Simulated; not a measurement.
Consider HgF₂.

```
Hg F
1.0
     2.90850   -2.90850    0.00000
     2.90850    2.90850    0.00000
     0.00000    0.00000    5.26300
Hg F
2 4
Direct
  0.00000 0.00000 0.00000
  0.50000 0.50000 0.50000
  0.00000 0.50000 0.25000
  0.50000 0.00000 0.75000
  0.50000 0.00000 0.25000
  0.00000 0.50000 0.75000
```

Space group I4/mmm; changed on purpose from its base cell (strain +0.050 along x and y, -0.050 along z, atoms carried along); computed pressure about −4 GPa in this cell.

Computed with an electronic-structure code, DFT r2SCAN, scalar-relativistic, plane waves, PAW.

### Predict the valence pseudo-density and electron localisation function between the atoms.

Hg–F (2.44 Å): ρ at the midpoint is about 0.31 e/Å³; the ELF is about 0.10 at the midpoint (no shared electron pair shows on this line).

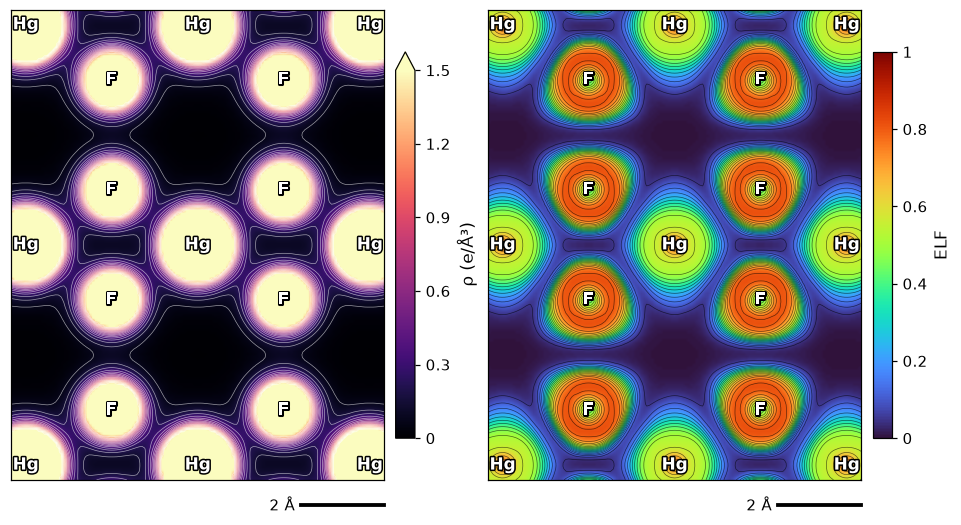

Computed valence pseudo-density and electron localisation function on the (010) plane of the conventional cell, in this order. 

The r2SCAN single point behind this (3 atoms in its input) took 9.7 s on one thread of Arm Neoverse V1, with a peak memory of 0.44 GiB. The host was shared, and the program was a development build.
